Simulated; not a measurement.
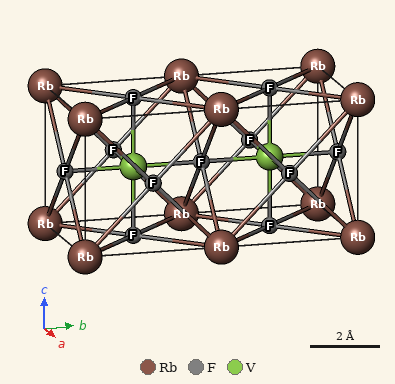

View slightly off an axis, drawn as a ball-and-stick model. The parallelepiped is the simulation cell.

```cif
data_structure
_symmetry_space_group_name_H-M 'P 1'
_symmetry_Int_Tables_number 1
_cell_length_a 4.1511
_cell_length_b 8.3023
_cell_length_c 4.1511
_cell_angle_alpha 90.000
_cell_angle_beta 90.000
_cell_angle_gamma 90.000
_cell_volume 143.06
loop_
_atom_site_label
_atom_site_type_symbol
_atom_site_fract_x
_atom_site_fract_y
_atom_site_fract_z
_atom_site_occupancy
Rb1 Rb 0.00000 0.00000 0.00000 1
Rb2 Rb 0.00000 0.50000 0.00000 1
F1 F 0.50000 0.25000 0.00000 1
F2 F 0.50000 0.75000 0.00000 1
F3 F 0.00000 0.25000 0.50000 1
F4 F 0.00000 0.75000 0.50000 1
F5 F 0.50000 0.00000 0.50000 1
F6 F 0.50000 0.50000 0.50000 1
V1 V 0.50000 0.25000 0.50000 1
V2 V 0.50000 0.75000 0.50000 1
```

Setup: unnamed code, DFT, PAW plane waves, r2SCAN; a 500 eV plane-wave basis, a 6×3×6 k-point mesh, Fermi-Dirac smearing of 0.1 eV, collinear spins.

Describe the magnetic solution.

Answer. In the lowest state found: antiferromagnetic (within this cell). Site moments: 1 V +2.3 μB and 1 V −2.3 μB. The net spin moment of the whole cell is 0.0 μB.

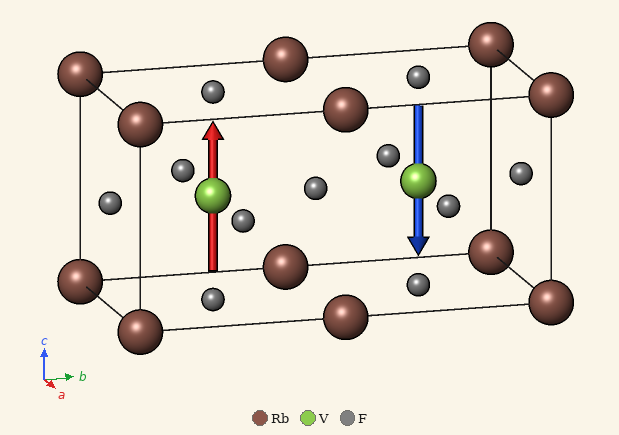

Arrows are the site magnetic moments above 0.25 μB (those induced on non-metal atoms are left out); longer means larger, and red and blue are up and down (without spin-orbit coupling the axis itself is arbitrary).

About the cell: it is a structure as deposited in the Crystallography Open Database, scaled to 97.8 % of the listed volume, and it is unrelaxed. A calculation with the program used it as input.

Cost: the run behind this (10 atoms in its input) took 1.8 min of wall time on 2 threads of Intel Xeon Platinum 8259CL (Skylake/Cascade Lake). The command was `dft run input.yaml --threads 2 --pin off --max-ram 5120MiB --backend cpu --events-out ev --progress --plain --runs-dir out`. The host was shared, so the time is rough. The program was a development build.
